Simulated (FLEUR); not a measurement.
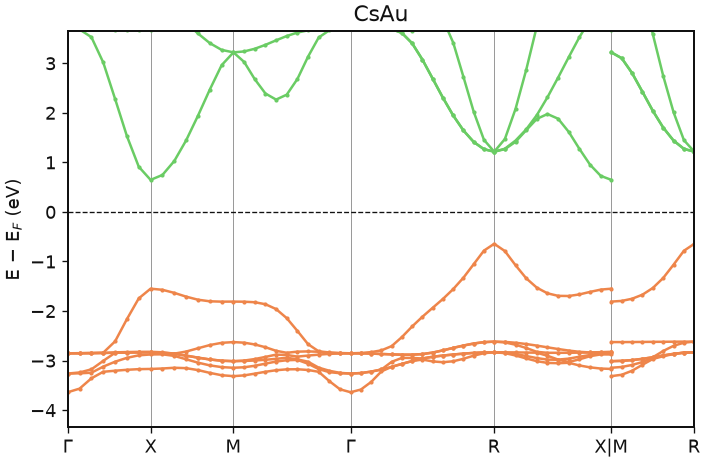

Band structure. Energies are counted from the Fermi level.

System: CsCl-type CsAu, space group Pm-3m, 2 atoms in the cell.

Space group Pm-3m (No. 221). a = 4.258 Å, b = 4.258 Å, c = 4.258 Å, α = 90.00°, β = 90.00°, γ = 90.00°
| atom | site | symmetry | x | y | z |
| --- | --- | --- | --- | --- | --- |
| Au | 1a | m-3m | 0.0000 | 0.0000 | 0.0000 |
| Cs | 1b | m-3m | 0.5000 | 0.5000 | 0.5000 |

Computed with FLEUR: r2SCAN, all-electron, no spin polarisation, no spin-orbit coupling, 6×6×6 k mesh, Fermi-Dirac smearing of 0.05 eV.

> Is there a gap? Give its size, its kind and where the band edges lie.

A semiconductor. The gap along this path is 1.29 eV and indirect, from the valence-band top at R to the conduction-band bottom at X; the smallest direct gap is 1.86 eV, at R.

> What are the direct gaps at R, M and X?

The direct gaps are 1.86 eV at R, 5.03 eV at M and 2.20 eV at X.

> How many bands meet at the valence-band top?

The top valence level at R is a single band, not degenerate (spin aside).

The meta-GGA is that of a development version, with a GGA for the radial functions and cores and without core tails. Spin-orbit coupling is left out, which matters for Au and Cs. LDA, GGA and most meta-GGA functionals understate gaps.

Timing: the r2SCAN band structure behind this (2 atoms in its input) took 98 s of wall time on one thread of Arm Neoverse V1. Launch command: `inpgen -f crystal.txt -profile fastHighL; fleur_MPI; fleur_MPI (bands)`. The host was shared with other jobs.
